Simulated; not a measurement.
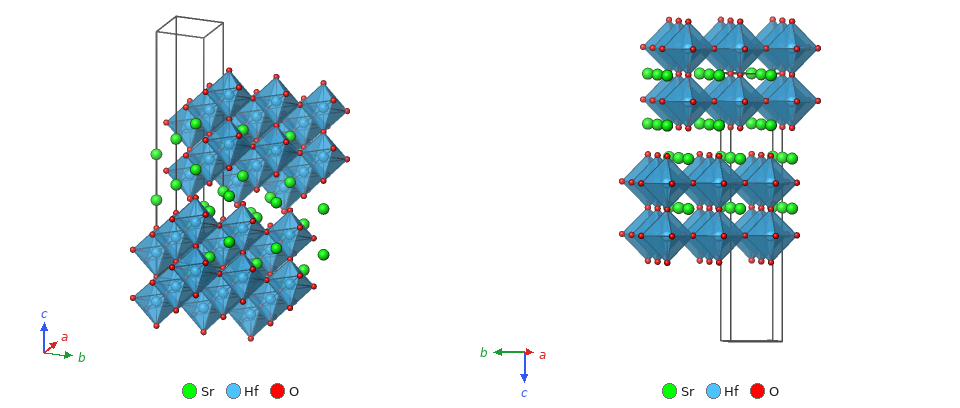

Polyhedra are drawn about Hf (bonds: Hf–O below 2.4 Å); other atoms are plain spheres. Two views of the same piece.

Sr₃Hf₂O₇ (space group I4/mmm, No. 139): the geometry relaxed with DFT PBE, scalar-relativistic, plane waves, PAW.

Sharing among the drawn polyhedra:

```
site       polyhedron  corner-sharing neighbours  edge-sharing  face-sharing   bond (Å)
  Hf  HfO6 octahedron                          5             0             0  2.07–2.10
```

They form layers of corner-sharing octahedra parallel to (001). Their corner atoms also have Sr as close neighbours (those links are not drawn).

Time and hardware: the PBE cell relaxation behind this (12 atoms in its input) needed 50 s of wall time on 4 threads (processor not recorded). The program was a development build.
